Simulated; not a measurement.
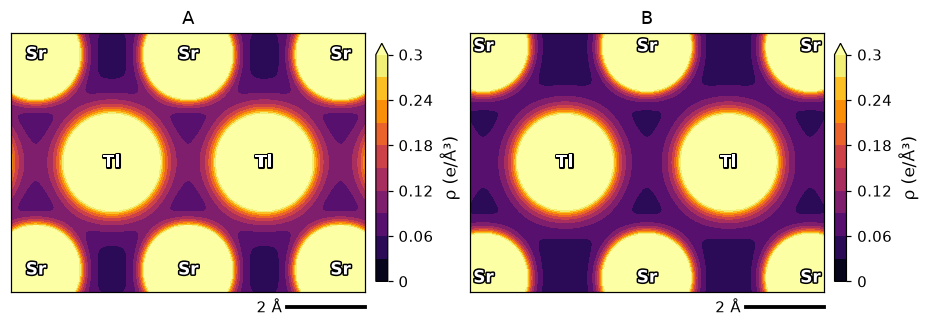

SrTl. The valence pseudo-density of two cells that differ in size, on the (110) plane of each (indices in the axes of the calculation cell), at one length scale and on one colour scale; one has 30.0 and the other 37.1 Å³ an atom.

Level of theory: DFT PBEsol, scalar-relativistic, plane waves, PAW.

Core electrons are frozen (PAW), and the valence fields are smoothed inside the atomic spheres.

The larger cell:

```
Sr Tl
1.0
     4.20340    0.00000    0.00000
     0.00000    4.20340    0.00000
     0.00000    0.00000    4.20340
Sr Tl
1 1
Cartesian
  0.0000 0.0000 0.0000
  2.1017 2.1017 2.1017
```

The smaller cell: a = 3.916 Å, b = 3.916 Å, c = 3.916 Å, α = 90.00°, β = 90.00°, γ = 90.00°.

Q: Which panel shows the smaller cell, and what does the compression change?

A: Panel A is the smaller cell, by 19 % in volume. From the larger cell to the smaller, Sr–Tl goes from 3.64 to 3.39 Å, and the density at its midpoint from 0.08 to 0.11 e/Å³; the pressure goes from −2.9 to 2.9 GPa.

Run times: of two timed runs behind this (PBEsol single point; inputs of 2 atoms), the shorter took 8 s of wall time and the longer 9.5 s, on one thread (processor not recorded). Launch command: `dft run input.yaml --threads 1 --pin off --max-ram 1331MiB --backend cpu --events-out ev --progress --plain --runs-dir out`. The program was a development build.
